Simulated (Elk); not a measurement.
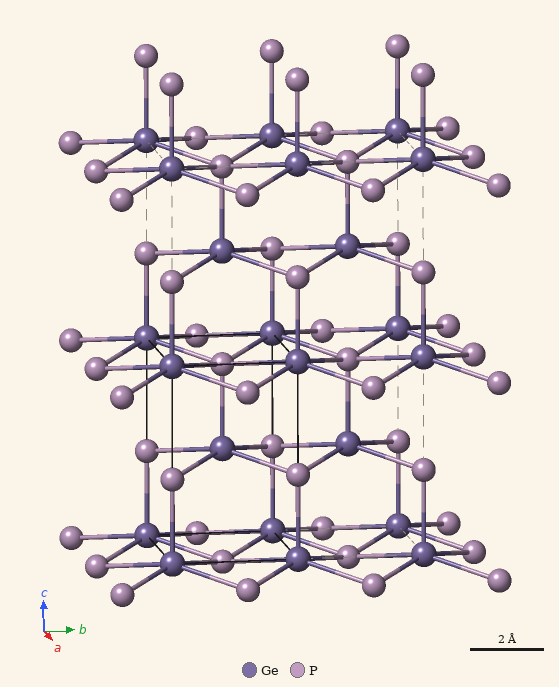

Ball-and-stick drawing of the structure, looking slightly off an axis. A block of 1×2×2 cells is shown, with one drawn cell (a repeat of the simulation cell) in solid outline. Some neighbours outside the box are added.

The bonds drawn are Ge–P up to 2.95 Å (cut-off distances).

The composition is GeP.

Question: Which atoms are bonded to P?

Answer: Five Ge in a distorted square pyramidal arrangement at about 2.4 to 2.6 Å.

Question: Describe the environment of the Ge atoms.

Answer: Five P in a distorted square pyramidal arrangement at about 2.4 to 2.6 Å.

Question: Describe the bonded network.

Answer: The bonds build a three-dimensional framework.

The model was built from a structure as deposited in the Crystallography Open Database. The cell was then strained or its atoms displaced on purpose. It was set up as input for a calculation with Elk.

Cost: the Elk run behind this (2 atoms in its input) was stopped at its time limit after 11 min of wall time on one thread (processor not recorded).
